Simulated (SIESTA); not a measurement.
# A series of single points on Ag

System: Ag (1 atom in the cell).
Method: Kohn-Sham DFT of a periodic cell, PBEsol, PseudoDojo 0.4 standard, converted to PSML, no spin polarisation (SIESTA 5.4.2).

The 7 runs differ only in the geometry, by an even scaling of the cell at fixed fractional positions. The structure derives from an entry of the Crystallography Open Database.

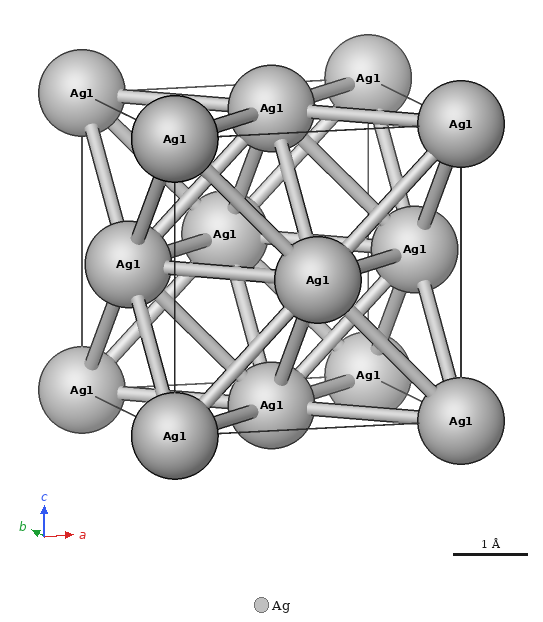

Figure 1. The structure of run 4 (ball-and-stick view of the cell 4 times as large as that of the calculation, set on its symmetry axes, seen slightly off an axis; atoms are numbered from 1 in the order of the input). An atom can appear more than once, as a periodic image.

### Input of run 4
```
SystemName                      Silver
SystemLabel                     Ag
NumberOfSpecies                 1
NumberOfAtoms                   1
%block ChemicalSpeciesLabel
  1  47 Ag
%endblock ChemicalSpeciesLabel

LatticeConstant                 1.0 Ang
%block LatticeVectors
     0.0000000000     2.0427500000     2.0427500000
     2.0427500000     0.0000000000     2.0427500000
     2.0427500000     2.0427500000     0.0000000000
%endblock LatticeVectors
AtomicCoordinatesFormat         Fractional
%block AtomicCoordinatesAndAtomicSpecies
     0.0000000000     0.0000000000     0.0000000000  1  Ag
%endblock AtomicCoordinatesAndAtomicSpecies

%block kgrid.MonkhorstPack
   11   0   0  0.0
    0  11   0  0.0
    0   0  11  0.0
%endblock kgrid.MonkhorstPack
XC.Functional                   GGA
XC.Authors                      PBEsol
PAO.BasisSize                   DZP
PAO.EnergyShift                 0.003 Ry
Mesh.Cutoff                     800 Ry
OccupationFunction              FD
ElectronicTemperature           0.05 eV
MaxSCFIterations                120
SCF.MustConverge                false
SCF.Mixer.Method                Pulay
SCF.Mixer.Weight                0.25
SCF.Mixer.History               8
SCF.DM.Tolerance                5.0e-05
SCF.H.Tolerance                 1.0e-03 eV
WriteForces                     true
Charge.Mulliken                 end
%block PAO.Basis
  Ag 5
  n=4 0 2
    2.721 0.000
  n=5 0 2
    7.906 0.000
  n=4 1 2
    3.101 0.000
  n=5 1 1
    7.906
  n=4 2 2
    5.119 0.000
%endblock PAO.Basis
```

Command:
```bash
siesta < Ag.fdf > Ag.out 2>&1
```

Lattice vectors (Å) and fractional positions of run 4:
```
   0.000000    2.042750    2.042750
   2.042750    0.000000    2.042750
   2.042750    2.042750    0.000000
Ag  0.000000  0.000000  0.000000
```

Run 3 differs from it as follows:
```diff
-     0.0000000000     2.0427500000     2.0427500000
-     2.0427500000     0.0000000000     2.0427500000
-     2.0427500000     2.0427500000     0.0000000000
+     0.0000000000     2.0290398554     2.0290398554
+     2.0290398554     0.0000000000     2.0290398554
+     2.0290398554     2.0290398554     0.0000000000
```

### Results, with one run withheld

| run | volume per atom (Å³) | free energy per atom, from the lowest run given (meV) | pressure (GPa) |
| --- | --- | --- | --- |
| 1 | 16.025 | 8.56 | 5.60 |
| 2 | 16.366 | 0.00 | 2.47 |
| 3 | 16.707 | ? | ? |
| 4 | 17.048 | 0.80 | −2.67 |
| 5 | 17.389 | 8.57 | −4.58 |
| 6 | 17.730 | 20.27 | −6.35 |
| 7 | 18.071 | 35.49 | −7.91 |

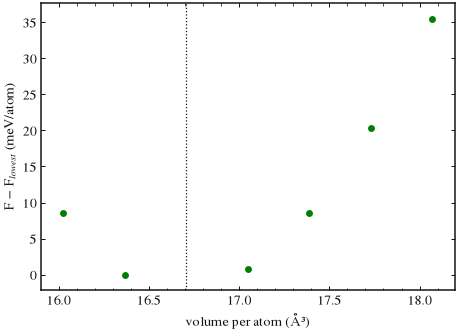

Figure 2. Free energy per atom of the runs given; the dotted line marks run 3.

Fit the runs given and predict run 3.

A cubic polynomial in V^(−2/3) (the Birch–Murnaghan form), fitted to the 6 runs given, misses them by at most 0.03 meV per atom. With x = V^(−2/3) − 0.15078 Å⁻², it reads F = 1.3384 − 2973.5 x + 5.9321e+05 x² + 4.5006e+06 x³ (meV per atom). At run 3 it gives −2.29 meV per atom, and the run itself gives −2.52. The slope of the fit gives a pressure −dF/dV of −0.25 GPa there, and the run prints −0.08 GPa. The two needn't agree exactly: the fit is approximate, and the printed stress carries an error of its own. The fit has its minimum at 16.674 Å³ per atom, where V d²F/dV² gives 126 GPa: the bulk modulus at this level, since symmetry fixes the shape and the positions.

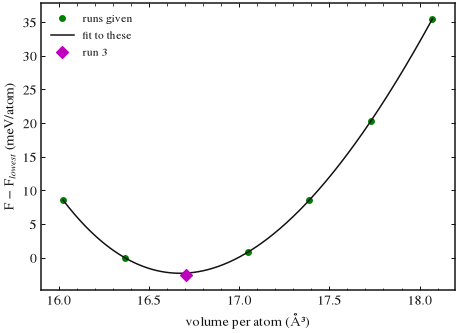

Figure 3. The fit and the withheld run.

### Some lines of the output (run 3)
```
[...]
outcell: Cell volume (Ang**3)        :     16.7071
stepf: Fermi-Dirac step function
siesta: Etot    =     -4212.934191
siesta: FreeEng =     -4212.936869
        iscf     Eharris(eV)        E_KS(eV)     FreeEng(eV)     dDmax    Ef(eV) dHmax(eV)
siesta: E_KS(eV) =            -4214.6666
siesta: E_KS - E_eggbox =     -4214.6666
siesta: Etot    =     -4214.666648
siesta: FreeEng =     -4214.668863
siesta:         Fermi =      -2.989867
siesta: Cell volume =         16.707125 Ang**3
    Orbital volume contribution        =           1.060520 eV
```

Notes: Points of doubt noted for this run: mulliken charges mean little with such far-reaching orbitals. With a small basis of atomic orbitals these values can differ much from converged plane-wave results.

Timing: 7 timed runs behind this (PBEsol single point) needed 17 to 21 s of wall time each (median 18 s), on one thread of Arm Neoverse V2. The hosts were shared with other jobs.
